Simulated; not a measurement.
```
Co Si
1.0
     5.35600    0.00000    0.00000
     0.00000    5.35600    0.00000
     0.00000    0.00000    5.35600
Co Si
4 8
Direct
  0.00000 0.00000 0.00000
  0.50000 0.50000 0.00000
  0.50000 0.00000 0.50000
  0.00000 0.50000 0.50000
  0.75000 0.25000 0.25000
  0.25000 0.75000 0.25000
  0.25000 0.25000 0.75000
  0.75000 0.75000 0.75000
  0.25000 0.25000 0.25000
  0.75000 0.75000 0.25000
  0.75000 0.25000 0.75000
  0.25000 0.75000 0.75000
```

Space group Fm-3m; computed pressure about 3 GPa in this cell; the program warned that a starting moment wasn't kept; spin-polarised, but the moments vanished.

Method: Kohn-Sham DFT of a periodic cell, revPBE, built-in PAW.

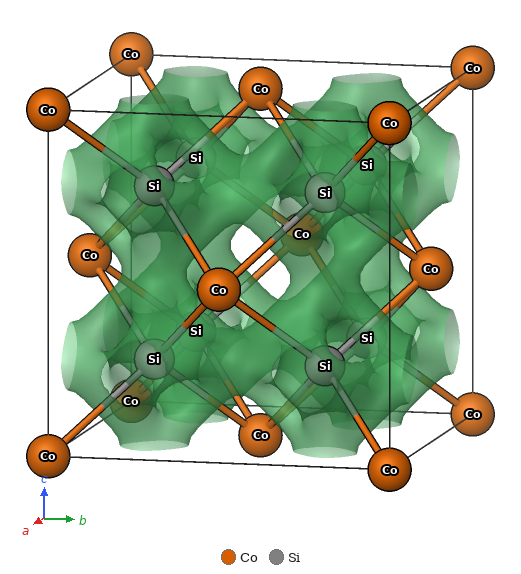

CoSi₂. Isosurface of the electron localisation function at 0.55 (green), seen slightly off an axis. Only the valence region is drawn (cores and ρ < 0.01 e/Å³ removed). Sticks mark near contacts.

### Identify the bonds, lone pairs and shells in this picture.

The surface consists of one network that runs through the whole crystal, counted in one cell of 12 atoms. Any copies at cell faces, edges or corners count once. Along the contacts the grid gives the following. Co–Si (2.32 Å): the ELF peaks at about 0.75 in the valence shell of Si, 0.9 Å from its nucleus, and is about 0.50 at the midpoint.

### Does the calculation give a band gap?

It has no gap at the Fermi level in this calculation.

Timing: the revPBE band structure behind this (3 atoms in its input) took 6.7 s of wall time on 2 threads of Intel Xeon Platinum 8488C (Sapphire Rapids), with a peak memory of 0.41 GiB. Launch command: `dft run input.yaml --threads 2 --pin off --max-ram 5632MiB --backend cpu --events-out ev --progress --plain --runs-dir out`. The host was shared, so the time is rough. The program was a development build.
